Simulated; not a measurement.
**Two runs on ZrCrF$_{6}$**

System: ZrCrF$_{6}$ (P1, 8 atoms in the cell).
Method of run A: DFT LDA, scalar-relativistic, plane waves, PAW, spin-polarised.

The structure derives from a Materials Project entry. Text and figures count atoms from 1; the logs count them from 0 in places.

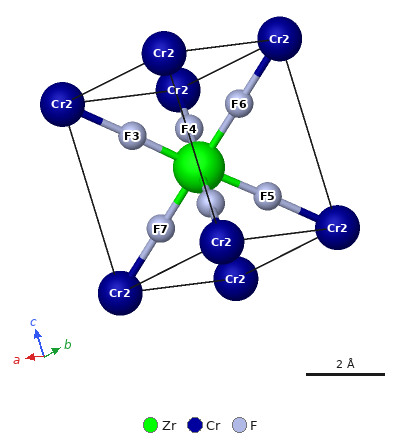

The input geometry (ball-and-stick view of the cell of the calculation, seen at an oblique angle; atoms are numbered from 1 in the order of the input). Near neighbours in the crystal (not all of them lie inside the picture): Zr has 6 F at 2.01 to 2.08 Å; Cr has 6 F at 2.12 Å; F has 1 Cr at 2.12 Å and 1 Zr at 2.01 to 2.08 Å.

**The input, run A**
```yaml
crystal:
  lattice:
    - [0.0, 4.158821, 4.158821]
    - [4.158821, 0.0, 4.158821]
    - [4.158821, 4.158821, 0.0]
  atoms:
    - { symbol: Zr, position: [0.5101441084, 0.4985026137, 0.4946726902], spin: 0.04 }
    - { symbol: Cr, position: [0.0, 0.0, 0.0], spin: 3.21 }
    - { symbol: F, position: [0.745651, 0.254349, 0.745651], spin: 0.01 }
    - { symbol: F, position: [0.254349, 0.254349, 0.745651], spin: 0.01 }
    - { symbol: F, position: [0.254349, 0.745651, 0.254349], spin: 0.01 }
    - { symbol: F, position: [0.254349, 0.745651, 0.745651], spin: 0.01 }
    - { symbol: F, position: [0.745651, 0.254349, 0.254349], spin: 0.01 }
    - { symbol: F, position: [0.745651, 0.745651, 0.254349], spin: 0.01 }
magnetization:
  spin_polarized: true
basis:
  ecutwfc: 420
  fft_grid_basis: typed
kpoints:
  mp_grid: { grid: [6, 6, 6] }
hamiltonian:
  xc: lda
  pseudopotentials: { kind: paw }
scf:
  occupations: { method: gaussian, width: 0.05 }
output:
  forces: true
  stress: true
  eigenvalues: true
  bader: true
  write_density: true
  volumetric_format: npy
  populations: true
```

Launched with:
```bash
dft run input.yaml --threads 2 --pin off --max-ram 4096MiB --backend cpu --events-out ev --progress --plain --runs-dir out
```

Hardware: 2 threads of Arm Neoverse N1, 98 GiB of memory available, shared host.

**Output, shortened to warnings, some set-up lines, iterations and results (run A)**
```
Basis set: ecut = 420 eV, 2741 PW (Γ)
Symmetry: 1 space group operations
k-points: 112 of 216 (time reversal used)
Initial density: superposition of atomic densities (chi_scale 0.1, normalization cell, long waves kept (reshape's long-wave potential 0.02 eV rms))
[...]
SCF iter   1: F=—  HF=-12175.797496 eV  |F-HF|=—  |Δ(HF+E_count)|=         —  Δρ=1.02e-1 (↑1.02e-1 ↓5.60e-2)  dr2=2.86e1  dr2_m=2.05e0  M=4.000 μB ∫|m|=4.113 μB  β_m=0.30  …
SCF iter   2: F=—  HF=-12168.381346 eV  |F-HF|=—  |Δ(HF+E_count)|=    7.42e0  Δρ=4.55e-2 (↑4.55e-2 ↓2.17e-2)  dr2=5.92e0  dr2_m=6.86e-1  M=4.000 μB ∫|m|=4.068 μB  β_m=0.40  …
SCF iter   3: F=—  HF=-12168.198817 eV  |F-HF|=—  |Δ(HF+E_count)|=   1.83e-1  Δρ=1.34e-2 (↑1.34e-2 ↓1.11e-2)  dr2=7.33e-1  dr2_m=7.34e-2  M=4.000 μB ∫|m|=4.035 μB  β_m=0.63  …
SCF iter   4: F=—  HF=-12170.164060 eV  |F-HF|=—  |Δ(HF+E_count)|=    1.97e0  Δρ=5.94e-3 (↑5.94e-3 ↓5.33e-3)  dr2=1.52e-1  dr2_m=1.18e-3  M=4.000 μB ∫|m|=4.033 μB  β_m=0.68  …
SCF iter   5: F=—  HF=-12170.292937 eV  |F-HF|=—  |Δ(HF+E_count)|=   1.29e-1  Δρ=2.98e-3 (↑2.00e-3 ↓2.98e-3)  dr2=4.31e-2  dr2_m=1.88e-3  M=4.000 μB ∫|m|=4.035 μB  β_m=0.80  …
SCF iter   6: F=—  HF=-12170.312025 eV  |F-HF|=—  |Δ(HF+E_count)|=   1.91e-2  Δρ=1.30e-3 (↑1.30e-3 ↓1.10e-3)  dr2=4.61e-3  dr2_m=8.96e-5  M=4.000 μB ∫|m|=4.036 μB  β_m=0.86  …
SCF iter   7: F=—  HF=-12170.319045 eV  |F-HF|=—  |Δ(HF+E_count)|=   7.02e-3  Δρ=4.08e-4 (↑4.08e-4 ↓3.86e-4)  dr2=9.86e-4  dr2_m=3.15e-6  M=4.000 μB ∫|m|=4.036 μB  β_m=0.93  …
SCF iter   8: F=—  HF=-12170.320206 eV  |F-HF|=—  |Δ(HF+E_count)|=   1.16e-3  Δρ=1.48e-4 (↑1.40e-4 ↓1.48e-4)  dr2=8.97e-5  dr2_m=6.38e-6  M=4.000 μB ∫|m|=4.036 μB  β_m=0.96  …
SCF iter   9: F=—  HF=-12170.320295 eV  |F-HF|=—  |Δ(HF+E_count)|=   8.88e-5  Δρ=8.56e-5 (↑8.56e-5 ↓7.26e-5)  dr2=1.82e-5  dr2_m=8.83e-7  M=4.000 μB ∫|m|=4.036 μB  β_m=0.83  …
SCF iter  10: F=—  HF=-12170.320297 eV  |F-HF|=—  |Δ(HF+E_count)|=   2.45e-6  Δρ=2.17e-5 (↑2.17e-5 ↓1.61e-5)  dr2=8.53e-7  dr2_m=8.20e-8  M=4.000 μB ∫|m|=4.036 μB  β_m=0.75  …
SCF iter  11: F=—  HF=-12170.320298 eV  |F-HF|=—  |Δ(HF+E_count)|=   3.60e-7  Δρ=7.24e-6 (↑7.24e-6 ↓3.45e-6)  dr2=7.49e-8  dr2_m=1.78e-8  M=4.000 μB ∫|m|=4.036 μB  β_m=0.87  …
SCF iter  12: F=-12170.320298 eV  HF=-12170.320298 eV  |F-HF|=2.69e-8  |Δ(HF+E_count)|=   2.03e-7  Δρ=5.86e-6 (↑5.86e-6 ↓2.09e-6)  dr2=4.18e-8  dr2_m=9.69e-9  M=4.000 μB …
SCF 1 converged in 12 iterations: F = -12170.320298 eV  dr2 = 4.18e-8
SCF converged after 12 iterations
Magnetization: 4.0000 μB (36.0000 up, 32.0000 down)
Absolute magnetization: 4.0392 μB (∫|ρ↑−ρ↓|, with the PAW one-centre terms)
Spin contamination: 0.0099 ħ² per cell (⟨S²⟩ above its minimum at these occupations)
Per-site moments (μB) at R_I (Å): [(0.03773042195786887, 0.8281257211167761), (3.2050053958859834, 0.872678369086425), (0.0107049793627845, 0.8347859294364692), (0.01248337857028704, 0.8577885723917658), (0.011978017999091603, 0.8513083442067121), (0.012239272978411682, 0.8547118325372209), …
Free energy (F): -12170.320298 eV
Harris-Foulkes:  -12170.320298 eV  (|F-HF|=2.69e-8)
Internal energy: -12170.314356 eV  (E = F + TS)
E sigma→0 (E₀):  -12170.317327 eV
Entropy (-TS):   -0.005942 eV (-0.743 meV/atom)
Fermi energy:    4.262466 eV
--- Per-component energies (eV) ---
  E_band       = -923.421156
  E_kinetic    = 1894.928171
  E_local      = -8101.659265  (includes V_loc(G=0)·N_el)
  E_nonlocal   = 623.195998
  E_hartree    = 3175.699347
  E_xc         = -759.108406
  E_vxc        = -963.826333  (∫ρ·V_xc dr)
  E_paw        = -5116.927262  (= ΣΔE_a)
  E_vpaw       = -727.466272  (= ΣTr[D̂ρ^β])
  E_aug_tail   = 0.012476  (compensation charges beyond the density's cutoff)
  E_ewald      = -3887.870452
  E_core_change = 1.415036  (= ΣΔE_core)
  E_smearing   = -0.005942  (= −TS)
  E_closure    = -0.000000  (closes the sum)
  Σ components = -12170.320298   (vs F -12170.320298, Δ=0.00e0)
--- Forces (eV/Å), atoms counted from 1 ---
  atom   1  Zr     0.62103015    -0.43694478    -0.78980806
  atom   2  Cr    -0.15431852     0.10887169     0.19560376
  atom   3  F     -0.02401772    -0.08589638     0.03044368
  atom   4  F     -0.02714087     0.01915257     0.41710879
  atom   5  F     -0.02654967     0.34356045     0.03366422
  atom   6  F     -0.38387135     0.01896686     0.03408503
  atom   7  F      0.01738684     0.01641597     0.02950622
  atom   8  F     -0.02252050     0.01587864     0.04939903
  max |Σ_I F_I| component: 5.02e-6 eV/Å
--- Stress (GPa, compression-positive) ---
       -7.815000       0.026020       0.046872
        0.026020      -7.871568      -0.033027
        0.046872      -0.033027      -7.745809
  P = ⅓ Tr σ = -7.8108 GPa (-78.108 kbar)
--- Löwdin populations: 8 sites ---
  site symbol       q [e]    m [muB]
     0     Zr     10.2345     0.0873
     1     Cr     12.7002     3.7382
     2      F      7.4566     0.0161
     3      F      7.4822     0.0177
     4      F      7.4752     0.0172
     5      F      7.4789     0.0175
     6      F      7.4525     0.0158
     7      F      7.4487     0.0156
  spilling = 0.003987 (of n_electrons = 68.000000)
[...]
```

For run B the input was changed thus:
```diff
-    - { symbol: Zr, position: [0.5101441084, 0.4985026137, 0.4946726902], spin: 0.04 }
+    - { symbol: Zr, position: [0.5, 0.5, 0.5], spin: 0.04 }
+  hubbard: { sites: [{ species: Cr, l: d, u_eff: 3.7 }] }
```

Predict how the results change.

The total energies belong to different models, so their difference says nothing on which is more stable or more accurate. A gap of 1.59 eV opens on the mesh, where run A has none. The pressure goes from −7.81 to −6.87 GPa. The largest force goes from 1.096 to 0.944 eV/Å. The irreducible k-points go from 112 to 30. On the same kind of shared host run B took about 2.2 times as long.

**Output, shortened to warnings, some set-up lines, iterations and results (run B)**
```
Basis set: ecut = 420 eV, 2741 PW (Γ)
Symmetry: 48 space group operations
k-points: 16 of 216
Initial density: superposition of atomic densities (chi_scale 0.1, normalization cell, long waves kept (reshape's long-wave potential 0.02 eV rms))
[...]
SCF iter   1: F=—  HF=-12173.905914 eV  |F-HF|=—  |Δ(HF+E_count)|=         —  Δρ=9.75e-2 (↑9.75e-2 ↓6.02e-2)  dr2=3.18e1  dr2_m=1.05e0  M=4.139 μB ∫|m|=4.422 μB  β_m=0.30  …
SCF iter   2: F=—  HF=-12168.748763 eV  |F-HF|=—  |Δ(HF+E_count)|=    5.16e0  Δρ=2.80e-2 (↑2.80e-2 ↓1.45e-2)  dr2=2.52e0  dr2_m=2.31e-1  M=4.000 μB ∫|m|=4.173 μB  β_m=0.30  …
SCF iter   3: F=—  HF=-12168.633822 eV  |F-HF|=—  |Δ(HF+E_count)|=   1.15e-1  Δρ=1.63e-2 (↑1.63e-2 ↓9.26e-3)  dr2=8.68e-1  dr2_m=9.34e-2  M=4.000 μB ∫|m|=4.135 μB  β_m=0.30  …
SCF iter   4: F=—  HF=-12168.658561 eV  |F-HF|=—  |Δ(HF+E_count)|=   2.47e-2  Δρ=8.41e-3 (↑8.41e-3 ↓6.23e-3)  dr2=1.17e-1  dr2_m=3.95e-2  M=4.000 μB ∫|m|=4.101 μB  β_m=0.30  …
SCF iter   5: F=—  HF=-12168.739842 eV  |F-HF|=—  |Δ(HF+E_count)|=   8.13e-2  Δρ=4.96e-3 (↑4.96e-3 ↓4.13e-3)  dr2=3.49e-2  dr2_m=1.94e-2  M=4.000 μB ∫|m|=4.107 μB  β_m=0.30  …
[... 29 lines ...]
SCF iter   2: F=—  HF=-12169.256319 eV  |F-HF|=—  |Δ(HF+E_count)|=   1.51e-7  Δρ=2.02e-5 (↑2.02e-5 ↓1.65e-5)  dr2=1.24e-6  dr2_m=2.69e-8  M=4.000 μB ∫|m|=4.052 μB  …
SCF iter   3: F=-12169.256319 eV  HF=-12169.256319 eV  |F-HF|=2.75e-10  |Δ(HF+E_count)|=   2.41e-7  Δρ=1.85e-6 (↑1.85e-6 ↓1.25e-6)  dr2=4.16e-9  dr2_m=1.23e-9  M=4.000 μB …
SCF iter   1: F=—  HF=-12169.256319 eV  |F-HF|=—  |Δ(HF+E_count)|=         —  Δρ=5.68e-7 (↑5.68e-7 ↓2.41e-7)  dr2=3.72e-10  dr2_m=1.43e-10  M=4.000 μB ∫|m|=4.052 μB  …
SCF iter   2: F=—  HF=-12169.256321 eV  |F-HF|=—  |Δ(HF+E_count)|=   2.24e-6  Δρ=3.97e-5 (↑3.97e-5 ↓3.31e-5)  dr2=7.62e-6  dr2_m=6.47e-8  M=4.000 μB ∫|m|=4.052 μB  …
SCF iter   3: F=-12169.256319 eV  HF=-12169.256319 eV  |F-HF|=2.68e-8  |Δ(HF+E_count)|=   2.23e-6  Δρ=2.97e-6 (↑2.97e-6 ↓2.56e-6)  dr2=2.95e-8  dr2_m=4.98e-10  M=4.000 μB …
an SCF along what the orbitals of the run's state read of its open shells (or to have them read: on a GPU, or by another smearing), with 44 of the crystal's symmetry operations given up (68 k-points in place of 16), reached no lower state that the run goes on to. This is no proof of a minimum
SCF converged after 2 iterations
Magnetization: 4.0000 μB (36.0000 up, 32.0000 down)
Absolute magnetization: 4.0520 μB (∫|ρ↑−ρ↓|, with the PAW one-centre terms)
Spin contamination: 0.0066 ħ² per cell (⟨S²⟩ above its minimum at these occupations)
Per-site moments (μB) at R_I (Å): [(0.01736256181201293, 0.8428352934135749), (3.2406836602654248, 0.872678369086425), (-0.005524675693365459, 0.8428352934135749), (0.015049524494817279, 0.8428352934135749), (-0.005524675693365456, 0.8428352934135749), (0.015049524494817142, 0.8428352934135749), …
Free energy (F): -12169.256319 eV
Harris-Foulkes:  -12169.256319 eV  (|F-HF|=2.76e-10)
Internal energy: -12169.256319 eV  (E = F + TS)
E sigma→0 (E₀):  -12169.256319 eV
Fermi energy:    3.827086 eV
--- Per-component energies (eV) ---
  E_band       = -931.539634
  E_kinetic    = 1895.043444
  E_local      = -8098.200144  (includes V_loc(G=0)·N_el)
  E_nonlocal   = 622.819192
  E_hartree    = 3173.075354
  E_xc         = -759.211382
  E_vxc        = -963.964268  (∫ρ·V_xc dr)
  E_hubbard    = 0.789884  (on-site DFT+U / exact-exchange correction)
  E_vhub       = -6.431885  (the Hubbard potential's part of the band-sum identity)
  E_paw        = -5116.777943  (= ΣΔE_a)
  E_vpaw       = -726.968198  (= ΣTr[D̂ρ^β])
  E_aug_tail   = 0.012483  (compensation charges beyond the density's cutoff)
  E_ewald      = -3888.222244
  E_core_change = 1.415036  (= ΣΔE_core)
  E_smearing   = -0.000000  (= −TS)
  E_closure    = 0.000000  (closes the sum)
  Σ components = -12169.256319   (vs F -12169.256319, Δ=0.00e0)
--- Forces (eV/Å), atoms counted from 1 ---
  atom   1  Zr     0.00000000     0.00000000    -0.00000000
  atom   2  Cr     0.00000000     0.00000000    -0.00000000
  atom   3  F     -0.00000000     0.21028868     0.00000000
  atom   4  F      0.00000000     0.00000000     0.94438243
  atom   5  F     -0.00000000    -0.21028868     0.00000000
  atom   6  F     -0.94438243     0.00000000     0.00000000
  atom   7  F      0.94438243     0.00000000     0.00000000
  atom   8  F      0.00000000     0.00000000    -0.94438243
  max |Σ_I F_I| component: 1.11e-16 eV/Å
--- Stress (GPa, compression-positive) ---
       -5.529115       0.000000       0.000000
        0.000000      -9.556966       0.000000
        0.000000       0.000000      -5.529115
  P = ⅓ Tr σ = -6.8717 GPa (-68.717 kbar)
[...]
```

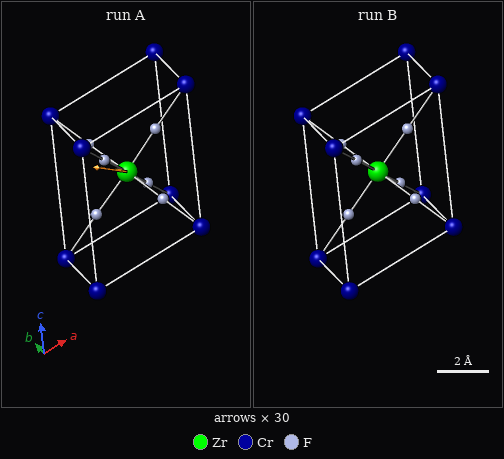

The two input geometries at one scale (ball-and-stick view of the cell of the calculation, seen slightly off an axis). The orange arrows on the first give the shifts of the atoms relative to the cell, magnified 30 times. The atom that moves furthest is the Zr atom (0.050 Å). F and Cr stay in place. The lattice vectors keep their values. Among the contacts that change: F–Zr 2.079 → 2.043 Å, F–Zr 2.008 → 2.043 Å.

**The two runs side by side**

```csv
quantity,run A,run B
outcome,converged,converged
free energy per atom (eV),−1521.2900,−1521.1570
"energy per atom, smearing taken to zero (eV)",−1521.2897,−1521.1570
gap on the mesh (eV),0.00,1.59
net moment of the cell (μB),4.00,4.00
absolute moment of the cell (μB),4.04,4.05
pressure (GPa),−7.81,−6.87
largest force (eV/Å),1.096,0.944
SCF iterations,12,–
irreducible k-points,112,30
plane waves at Γ,2741,2741
wall time (shared host),4.3 min,9.3 min
```

For run A: The cell is under a tension of 7.8 GPa at this level, so it is not at its equilibrium volume. For run B: The cell is under a tension of 6.9 GPa at this level, so it is not at its equilibrium volume.
